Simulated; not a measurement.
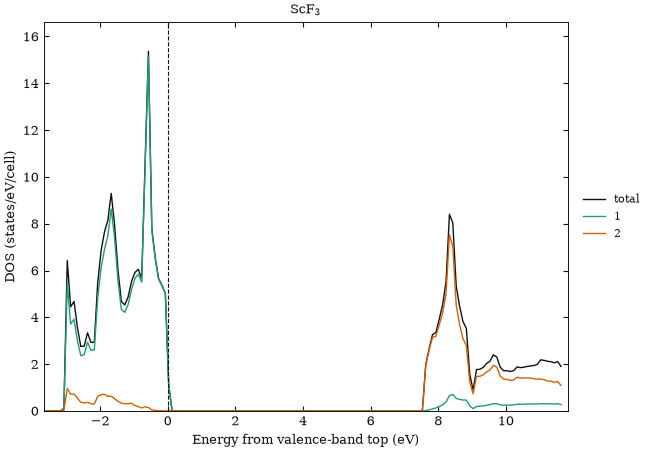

Density of states. Energies are counted from the top of the valence band. The partial curves are projected on Löwdin-orthogonalised atomic shells.

The material is ScF3, space group Pm-3m, 4 atoms in the cell; cubic a = 4.012 Å.

Level of theory: r2SCAN, Sc d U = 2 eV, built-in PAW, no spin polarisation, no spin-orbit coupling, 7×7×7 k mesh in the self-consistent step, 500 eV cutoff.

The numbered curves are projections. Which is which? The candidates: F, Sc.

Answer. 1 is F; 2 is Sc.

Is there a gap at the Fermi level, and how wide?

Answer. There is a gap; over the k points computed it is 7.59 eV.

The density of states comes from the program's own step for it, whose mesh and broadening can differ from those of the self-consistent step. Odd divisions of the mesh miss points on the zone boundary, where band edges often lie, so the gap on the mesh can be too wide. The PAW data sets were made with another functional.

The run behind this (4 atoms in its input) took 6.3 s of wall time on 2 threads of Arm Neoverse V1, with a peak memory of 0.46 GiB. The host was shared, so the time is rough. The program was a development build.
